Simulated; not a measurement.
# SiO2 (P3_121): reference runs

How does SiO2 come out in PBE? The cell is run as given and disturbed.

Everything below comes from runs of the program. Logs are shortened: lines on timing, memory, paths and dates and some standing lists are left out, and cuts for length are marked.

### Step 1. The crystal as given

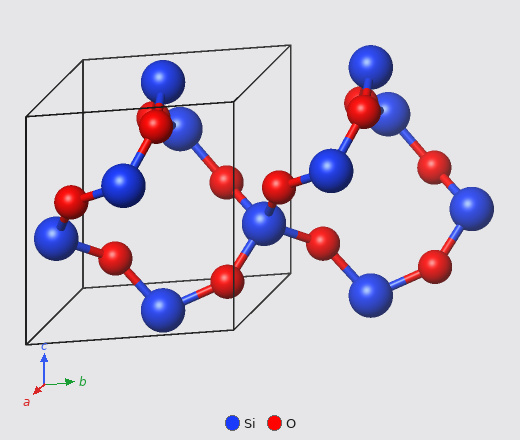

The structure, seen slightly off an axis (silicon blue, oxygen red).

The cell comes from a database or a generator and needn't be the stable form of this composition.

### Step 2. Single point, PBE

The input, input.yaml:

```yaml
crystal:
  lattice:
    - [4.9149661767, 0.0, 0.0]
    - [-2.4574830884, 4.2564855678, 0.0]
    - [0.0, 0.0, 5.43130114]
  atoms:
    - { symbol: Si, position: [0.46891141, 0.0, 0.3333333333] }
    - { symbol: Si, position: [0.0, 0.46891141, 0.6666666667] }
    - { symbol: Si, position: [0.53108859, 0.53108859, 0.0] }
    - { symbol: O, position: [0.85582882, 0.58660571, 0.8817756867] }
    - { symbol: O, position: [0.73077689, 0.14417118, 0.5484423533] }
    - { symbol: O, position: [0.41339429, 0.26922311, 0.21510902] }
    - { symbol: O, position: [0.14417118, 0.73077689, 0.4515576467] }
    - { symbol: O, position: [0.58660571, 0.85582882, 0.1182243133] }
    - { symbol: O, position: [0.26922311, 0.41339429, 0.78489098] }
hamiltonian:
  xc: pbe
  pseudopotentials: { kind: paw }
kpoints:
  mp_grid: { grid: [6, 6, 5] }
scf:
  occupations: { method: fermi_dirac, width: 0.05 }
output:
  forces: true
  stress: true
  eigenvalues: true
```

Potentials or basis: built-in PAW.

The run is started by

```
$ dft run input.yaml --threads 4 --pin off --max-ram 11264MiB --backend cpu --events-out ev --progress --plain --runs-dir out
```

Standard output:

```text
Warning: RAYON_NUM_THREADS=4 ignored (pool sized by the plan → 4); use --threads N
Engine: dft, aarch64-unknown-linux-gnu
Pseudopotentials: kind: paw
Pseudopotential: Si, paw, valence charge 4, recommended cutoff 420 eV (normal), Si.paw
Pseudopotential: O, paw, valence charge 6, recommended cutoff 420 eV (normal), O.paw
Functional definition: PBE
  parameter kappa = 0.804
  parameter beta = 0.06672455060314922
  exchange = pbe_x(kappa = kappa, mu = beta*pi^2/3)
  correlation = pbe_c(beta = beta)
Crystal: 9 atoms, lattice volume = 113.625 Å³
Basis set: ecut = 420 eV, 2209 PW (Γ), exchange–correlation on 72×72×80 points (8 copies of the dense FFT grid, shifted against one another)
Bands: 33, of which v1, the nominal top of the filled ones, is band 24 counted from 1 (23 counted from 0)
Symmetry: 6 space group operations
Space group: P3121 (ITA 152), of the structure as read, at distance tolerance 4.8e-5 Å
k-points: 27 of 180 (time reversal used)
Non-local potential: Si, projectors of the file, l = 0: 2, l = 1: 2, l = 2: 2
Non-local potential: O, projectors of the file, l = 0: 2, l = 1: 2, l = 2: 1
PAW form: soft (Blöchl's): semilocal exchange-correlation on the pseudo side does not see the compensation charge
PAW one-centre angular grid: Si, 110 points (default); XC on 64 Gauss nodes
PAW one-centre angular grid: O, 110 points (default); XC on 64 Gauss nodes
Initial density: superposition of atomic densities (neutral atoms: chi_scale 0, normalization atom), corrected by the library's trained network
Initial wavefunctions: pseudopotential atomic-orbital guess
Functional: x = pbe(κ = 0.804, μ = 0.2195149727645171), c = pbe(β = 0.06672455060314922)
SCF iter   1: F=—  HF=-5322.149591 eV  |F-HF|=—  |Δ(HF+E_count)|=         —  Δρ=1.31e-3  dr2=1.01e-3  ethr=1.77e-3  ⟨swp⟩=6.9  Hψ=4914  notcnv=0  defer=22
preconditioner: auto → Resta (q_TF=auto, 2.363 Å⁻¹)  ε∞=3.0  [insulator: Δε(μ)=5.943 eV  Ē_g=16.961 eV  σ=0.050 eV  W_gap=1.00  n_scr=22 (ndim 8)  ℏωp=24.1 eV  f_vac=0.113  D(μ)=0.00/eV (n_scr^D=0)  ε∞_Penn≈3.0]
SCF iter   2: F=—  HF=-5322.151719 eV  |F-HF|=—  |Δ(HF+E_count)|=   2.13e-3  Δρ=5.73e-4  dr2=1.25e-4  ethr=2.10e-6  ⟨swp⟩=2.6  Hψ=1837  notcnv=0  defer=41
SCF iter   3: F=—  HF=-5322.152195 eV  |F-HF|=—  |Δ(HF+E_count)|=   4.76e-4  Δρ=2.19e-4  dr2=2.78e-5  ethr=2.60e-7  ⟨swp⟩=2.0  Hψ=1237  notcnv=0  defer=20
automatic band count: iteration 3 solves 32 bands in place of 33: the levels show a gap, and the empty bands left out lie too high to hold charge; the band table lists the bands solved (type scf.n_extra_bands for more)
SCF iter   4: F=—  HF=-5322.152265 eV  |F-HF|=—  |Δ(HF+E_count)|=   7.00e-5  Δρ=3.92e-5  dr2=1.33e-6  ethr=5.80e-8  ⟨swp⟩=2.1  Hψ=1438  notcnv=0  defer=20
SCF iter   5: F=—  HF=-5322.152268 eV  |F-HF|=—  |Δ(HF+E_count)|=   2.63e-6  Δρ=1.10e-5  dr2=1.72e-7  ethr=2.77e-9  ⟨swp⟩=2.4  Hψ=1402  notcnv=0  defer=20
SCF iter   6: F=-5322.152268 eV  HF=-5322.152268 eV  |F-HF|=1.31e-8  |Δ(HF+E_count)|=   4.60e-7  Δρ=2.33e-6  dr2=5.00e-9  ethr=2.08e-10  ⟨swp⟩=9.4  Hψ=3951  notcnv=0
SCF 1 converged in 6 iterations: F = -5322.152268 eV  dr2 = 5.00e-9
SCF converged after 6 iterations
Free energy (F): -5322.152268 eV
Harris-Foulkes:  -5322.152268 eV  (|F-HF|=1.31e-8)
Internal energy: -5322.152268 eV  (E = F + TS)
E sigma→0 (E₀):  -5322.152268 eV
Fermi energy:    5.558935 eV
--- Per-component energies (eV) ---
  E_band       = -206.186759
  E_kinetic    = 1209.511557
  E_local      = -2953.242077  (includes V_loc(G=0)·N_el)
  E_nonlocal   = 361.063233
  E_hartree    = 1059.326312
  E_xc         = -613.376930
  E_vxc        = -712.044686  (∫ρ·V_xc dr)
  E_paw        = -2494.068467  (= ΣΔE_a)
  E_vpaw       = -230.143614  (= ΣTr[D̂ρ^β])
  E_aug_tail   = 0.015639  (compensation charges beyond the density's cutoff)
  E_ewald      = -1891.381536
  E_smearing   = -0.000000  (= −TS)
  E_closure    = 0.000000  (closes the sum)
  Σ components = -5322.152268   (vs F -5322.152268, Δ=0.00e0)
--- Forces (eV/Å), atoms counted from 1 ---
  atom   1  Si     0.02126046     0.00000000     0.00000000
  atom   2  Si    -0.01063023     0.01841210    -0.00000000
  atom   3  Si    -0.01063023    -0.01841210     0.00000000
  atom   4  O      0.10214399     0.22661345     0.13872077
  atom   5  O      0.14518101    -0.20176601     0.13872077
  atom   6  O     -0.24732500    -0.02484743     0.13872077
  atom   7  O     -0.24732500     0.02484743    -0.13872077
  atom   8  O      0.14518101     0.20176601    -0.13872077
  atom   9  O      0.10214399    -0.22661345    -0.13872077
  max |Σ_I F_I| component: 1.11e-16 eV/Å
--- Stress (GPa, compression-positive) ---
        5.578800       0.000000       0.000000
        0.000000       5.578800      -0.000000
        0.000000      -0.000000       5.373482
  P = ⅓ Tr σ = 5.5104 GPa (55.104 kbar)
--- Band table (eV; the first three rows and the last of 27) ---
  k-point 0: bands = ["-16.8836", "-15.3702", "-15.3702", "-14.7174", "-14.6906", "-14.6906", "-5.6992", "-5.6992", "-2.8926", "-2.8486", "-2.6804", "-2.6804", "-0.4159", "-0.4159", "-0.1646", "0.0660", "1.0378", "1.0378", "1.0632", "1.5009", "1.5009", "1.8102", "2.1993", "2.1993", "8.4470", "11.7847", "11.7847", "12.2502", "12.2502", "13.4532", "14.1455", "14.7002"]
  k-point 1: bands = ["-16.8060", "-15.8110", "-14.9943", "-14.7168", "-14.7023", "-14.6778", "-6.3609", "-4.8825", "-3.0475", "-2.9195", "-2.8878", "-2.3802", "-0.5013", "-0.2278", "-0.1144", "0.1990", "0.8525", "0.9621", "1.0264", "1.1384", "1.4832", "1.9095", "2.2389", "2.3814", "8.8403", "11.6100", "11.8175", "11.8632", "12.5811", "13.4229", "13.6961", "14.7480"]
  k-point 2: bands = ["-16.5816", "-16.2355", "-14.7733", "-14.7146", "-14.7103", "-14.6692", "-6.7337", "-4.0721", "-3.4299", "-3.0373", "-3.0102", "-2.1441", "-0.3483", "-0.1308", "-0.0786", "0.4169", "0.6119", "0.6854", "0.8175", "0.9958", "1.3346", "2.1524", "2.3749", "2.3899", "9.8168", "10.9630", "11.5899", "11.8798", "12.5902", "13.0656", "13.9147", "14.2912"]
  k-point 26: bands = ["-16.2942", "-15.7811", "-15.5654", "-14.8059", "-14.7658", "-14.7365", "-5.3892", "-4.9048", "-4.0050", "-2.7016", "-2.4604", "-2.4374", "-0.7404", "-0.3007", "-0.2761", "0.5385", "0.5679", "0.6056", "1.4356", "1.4363", "1.6086", "1.8331", "1.8780", "2.0710", "11.3902", "12.0694", "12.2382", "12.5404", "12.6772", "12.7461", "13.4849", "13.5974"]
```

It took 2.4 s on 4 threads of Arm Neoverse V1, shared host; peak memory 0.39 GiB.

Results:

```
Free energy            : -5322.1523 eV
Pressure               : 5.5 GPa
Largest force          : 0.285 eV/Å
Band gap on the k mesh : 5.95 eV, indirect (least direct gap 6.25 eV)
```

Forces in eV/Å, atoms in the order of the input:
```
Si   0.021  0.000  0.000
Si  -0.011  0.018  0.000
Si  -0.011 -0.018  0.000
O    0.102  0.227  0.139
O    0.145 -0.202  0.139
O   -0.247 -0.025  0.139
O   -0.247  0.025 -0.139
O    0.145  0.202 -0.139
O    0.102 -0.227 -0.139
```

Levels at points of the mesh, in eV from the valence-band top:
| k point | band 21 | band 22 | band 23 | band 24 | band 25 | band 26 | band 27 | band 28 |
| --- | --- | --- | --- | --- | --- | --- | --- | --- |
| (0.00, 0.00, 0.00) | -1.00 | -0.69 | -0.30 | -0.30 | 5.95 | 9.28 | 9.28 | 9.75 |
| (0.00, -0.50, 0.00) | -1.01 | -0.76 | -0.27 | -0.04 | 8.21 | 8.95 | 9.65 | 9.70 |

Caveat: odd divisions of the mesh miss points on the zone boundary, where band edges often lie, so the gap on the mesh can be too wide; the pressure holds a Pulay correction of +0.6 GPa for the finite cutoff.

### Step 3. Single point, PBE (atoms moved at random, drawn with an rms of 0.05 Å)

The input, input.yaml:

```yaml
crystal:
  lattice:
    - [4.9149661767, 0.0, 0.0]
    - [-2.4574830884, 4.2564855678, 0.0]
    - [0.0, 0.0, 5.43130114]
  atoms:
    - { symbol: Si, position: [0.47258, 0.005401, 0.332549] }
    - { symbol: Si, position: [-0.001627, 0.471035, 0.664302] }
    - { symbol: Si, position: [0.527787, 0.536886, 0.002755] }
    - { symbol: O, position: [0.857533, 0.606563, 0.885378] }
    - { symbol: O, position: [0.730657, 0.146489, 0.547029] }
    - { symbol: O, position: [0.402593, 0.264281, 0.215079] }
    - { symbol: O, position: [0.149731, 0.723009, 0.444939] }
    - { symbol: O, position: [0.583754, 0.852764, 0.120726] }
    - { symbol: O, position: [0.265342, 0.40471, 0.78643] }
hamiltonian:
  xc: pbe
  pseudopotentials: { kind: paw }
kpoints:
  mp_grid: { grid: [6, 6, 5] }
scf:
  occupations: { method: fermi_dirac, width: 0.05 }
output:
  forces: true
  stress: true
  eigenvalues: true
```

Potentials or basis: built-in PAW.

The run is started by

```
$ dft run input.yaml --threads 4 --pin off --max-ram 11264MiB --backend cpu --events-out ev --progress --plain --runs-dir out
```

Standard output:

```text
Warning: RAYON_NUM_THREADS=4 ignored (pool sized by the plan → 4); use --threads N
[... 4 set-up lines as earlier in the session ...]
[... 58 lines left out ...]
  atom   8  O     -0.23973622     1.40984902     0.22873007
  atom   9  O     -0.82034626     0.13139093    -0.34174108
  max |Σ_I F_I| component: 3.78e-5 eV/Å
--- Stress (GPa, compression-positive) ---
        3.773387       0.530382       0.796952
        0.530386       7.016821       0.800555
        0.796954       0.800540       4.025789
  P = ⅓ Tr σ = 4.9387 GPa (49.387 kbar)
--- Band table (eV; the first three rows and the last of 92) ---
  k-point 0: bands = ["-16.8831", "-15.4917", "-15.2109", "-14.7956", "-14.7507", "-14.4622", "-5.8094", "-5.5008", "-2.9192", "-2.8128", "-2.7318", "-2.4802", "-0.4828", "-0.3070", "-0.1948", "0.0885", "1.0322", "1.0771", "1.1061", "1.4846", "1.5104", "1.8085", "2.1513", "2.2493", "8.3828", "11.6133", "11.8193", "12.1400", "12.3512", "13.5850", "13.8859", "14.6958"]
  k-point 1: bands = ["-16.8095", "-15.8033", "-14.9827", "-14.7832", "-14.7392", "-14.4617", "-6.3345", "-4.8230", "-3.0245", "-2.8933", "-2.8832", "-2.2653", "-0.5078", "-0.1931", "-0.1310", "0.2181", "0.8626", "0.9659", "1.0559", "1.1690", "1.4732", "1.8979", "2.2250", "2.4054", "8.7763", "11.5430", "11.7752", "11.8118", "12.5939", "13.4354", "13.6977", "14.5574"]
  k-point 2: bands = ["-16.6115", "-16.1889", "-14.8676", "-14.7632", "-14.6643", "-14.4605", "-6.7021", "-4.0385", "-3.3317", "-3.0566", "-3.0038", "-2.0246", "-0.3725", "-0.1218", "-0.0329", "0.4087", "0.6009", "0.6807", "0.8331", "1.0705", "1.3101", "2.1271", "2.3170", "2.4753", "9.7493", "10.9052", "11.5284", "11.8547", "12.5948", "13.1037", "13.8458", "14.2273"]
  k-point 91: bands = ["-16.4102", "-15.8856", "-15.2831", "-14.8526", "-14.7154", "-14.6329", "-5.7777", "-4.6363", "-3.7616", "-2.8459", "-2.3612", "-2.3179", "-0.7028", "-0.6612", "0.0643", "0.3109", "0.5362", "0.9961", "1.2863", "1.4291", "1.6066", "1.8434", "1.9454", "2.2665", "11.1668", "11.6494", "12.0071", "12.4356", "12.6740", "12.8654", "13.0455", "13.5192"]
```

It took 8 s on 4 threads of Arm Neoverse V1, shared host; peak memory 0.53 GiB.

Results:

```
Free energy            : -5322.0210 eV
Pressure               : 4.9 GPa
Largest force          : 1.970 eV/Å
Band gap on the k mesh : 5.83 eV, indirect (least direct gap 6.13 eV)
```

Forces on the atoms (eV/Å):
```
Si  -0.552 -0.421 -0.157
Si   0.038  0.499  1.509
Si   0.435 -1.521 -0.423
O    1.429 -0.579 -1.225
O    0.182 -0.094  0.469
O   -0.047  0.393 -0.114
O   -0.425  0.182  0.053
O   -0.240  1.410  0.229
O   -0.820  0.131 -0.342
```

Stress tensor (GPa, compression positive):
```
3.77 0.53 0.80
0.53 7.02 0.80
0.80 0.80 4.03
```

Levels at points of the mesh, in eV from the valence-band top:
```
             k point  band 21  band 22  band 23  band 24  band 25  band 26  band 27  band 28
  (0.00, 0.00, 0.00)    -1.04    -0.75    -0.40    -0.30     5.83     9.06     9.27     9.59
 (0.00, -0.50, 0.00)    -0.99    -0.75    -0.39     0.00     7.98     8.84     9.46     9.61
 (-0.50, 0.00, 0.00)    -1.03    -0.81    -0.29    -0.10     8.08     8.72     9.47     9.52
(-0.50, -0.50, 0.00)    -1.02    -0.80    -0.24    -0.14     8.08     8.90     9.55     9.60
```

Caveat: odd divisions of the mesh miss points on the zone boundary, where band edges often lie, so the gap on the mesh can be too wide; the pressure holds a Pulay correction of +0.6 GPa for the finite cutoff. A k mesh can miss the band edges.
